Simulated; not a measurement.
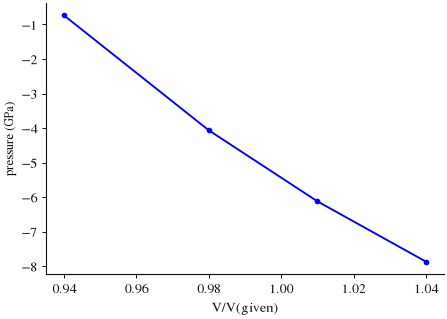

Plotted: pressure against V/V(given).

Calculation: periodic Kohn-Sham DFT of a crystal at fixed atoms, scaled to the stated factor times the given cell; pressure positive in compression. Level: LDA.

### For which of these solids was it computed?
A. Be₂C, Fm-3m (No. 225), 6.8 Å³/atom
B. ScGa₃, Pm-3m (No. 221), 17.2 Å³/atom
C. TaS₂, R3m (No. 160), 20.4 Å³/atom

B, ScGa₃: pressure from −7.867 GPa to −0.739 GPa. The others give: Be₂C, pressure from −18.4 GPa to −0.5 GPa; TaS₂, pressure from −9.6 GPa to 2.8 GPa.

For Be₂C, limits of the calculation: PAW files made with PBE; the volumes run don't bracket the minimum of the energy, so any equilibrium value is extrapolated.

For ScGa₃, limits of the calculation: PAW files made with PBE; no gap: field gradients move with the k mesh; the volumes run don't bracket the minimum of the energy, so any equilibrium value is extrapolated.

For TaS₂, limits of the calculation: PAW files made with PBE; field gradient without spin-orbit coupling on heavy atoms; no gap: field gradients move with the k mesh; no spin-orbit coupling on heavy atoms; the atomic fractions, and in a volume scan the shape, are frozen while scaling, which makes layered, chain and framework solids too stiff.

Run times: 12 timed runs behind this (inputs of 3 to 4 atoms) needed 1.5 to 28 s of wall time each (median 4.8 s), on one thread of various Arm Neoverse and Intel Xeon processors. Launch command of the longest: `dft run input.yaml --threads 1 --pin off --max-ram 6144MiB --backend cpu --events-out ev --progress --plain --runs-dir out`. The hosts were shared, so the times are rough. The program was a development build.
